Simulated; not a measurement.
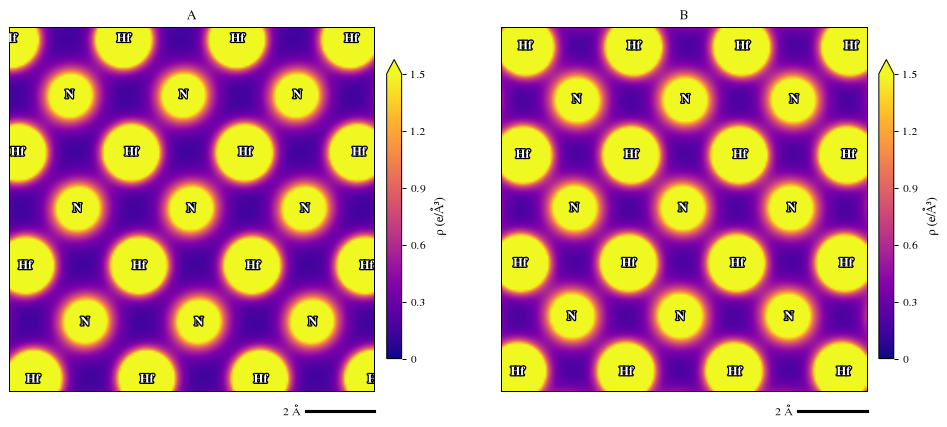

HfN. The valence pseudo-density of two cells that differ in size and shape, on the (011) plane of each (indices in the axes of the calculation cell), at one length scale and on one colour scale; one has 11.5 and the other 12.6 Å³ an atom.

Method: DFT PBE, scalar-relativistic, plane waves, PAW.

> Which panel shows the smaller cell, and what does the compression change?

Panel B is the smaller cell, by 9 % in volume. From the larger cell to the smaller, the shortest Hf–N contact goes from 2.27 to 2.18 Å, and the density at its midpoint from 0.48 to 0.59 e/Å³; the pressure goes from −13 to 7 GPa.

PAW datasets: the set soft_1.

Of two timed runs behind this (PBE single point), the shorter took 19 s of wall time and the longer 22 s, on one thread of Intel Xeon Platinum 8488C (Sapphire Rapids). Shared hosts; development build.
